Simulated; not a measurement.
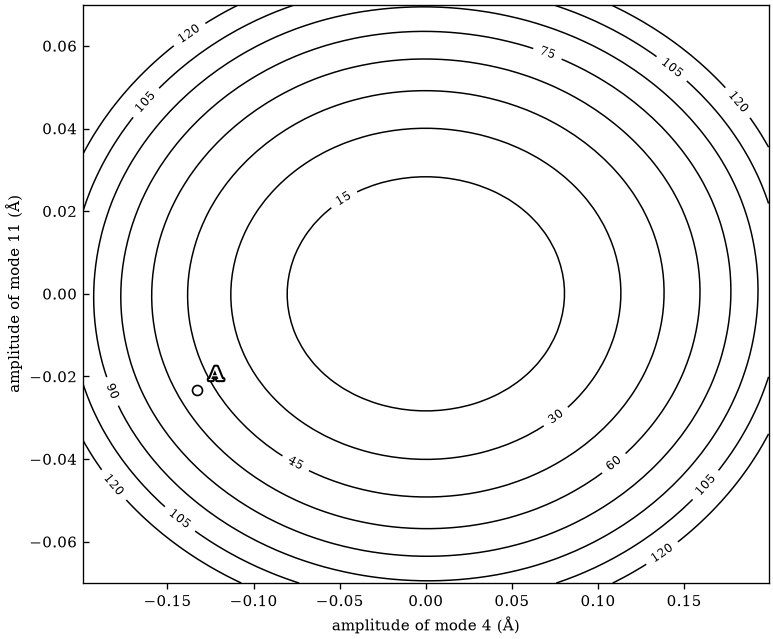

HfS₂ (P-3m1, No. 164; 6 atoms in the cell). The energy is mapped over two normal modes frozen in (zone-centre modes of the 6-atom cell of this scan, which folds in the wave vector (0, 1/2, 1/2) of the primitive cell). The first coordinate is: amplitude of mode 4 (56 cm⁻¹), largest displacement; the second: amplitude of mode 11 (257 cm⁻¹), largest displacement. Nothing is relaxed (the cell and all other modes fixed). The grid has 7 × 7 points; 25 points were computed and 24 follow by symmetry. Points are written as (first, second). All energies are given in meV per cell relative to the lowest grid point. Theory: DFT PBE+D3(BJ), scalar-relativistic, plane waves, PAW. Settings: cutoff 420 eV, k-mesh 8×8×8, gaussian smearing 0.05 eV, no spin polarisation.

Drawn: contour lines labelled in meV (none above 120), the point A. Between grid points the surface is interpolated.

Is A at rest? If not, where is it pushed?

Answer. A, at (−0.133 Å, −0.023 Å), is not a stationary point. The computed force is 640 meV for each Å towards larger values of the first coordinate and 880 meV for each Å towards larger values of the second coordinate.

PAW datasets: the set soft_1.

Time and hardware: the run behind this (6 atoms in its input) took 26 min (wall time) on 2 threads of Arm Neoverse N1. Command: `dft run input.yaml --threads 2 --pin off --max-ram 4096MiB --backend cpu --events-out ev --progress --plain --runs-dir out`. The host was shared with other jobs. The program was a development build.
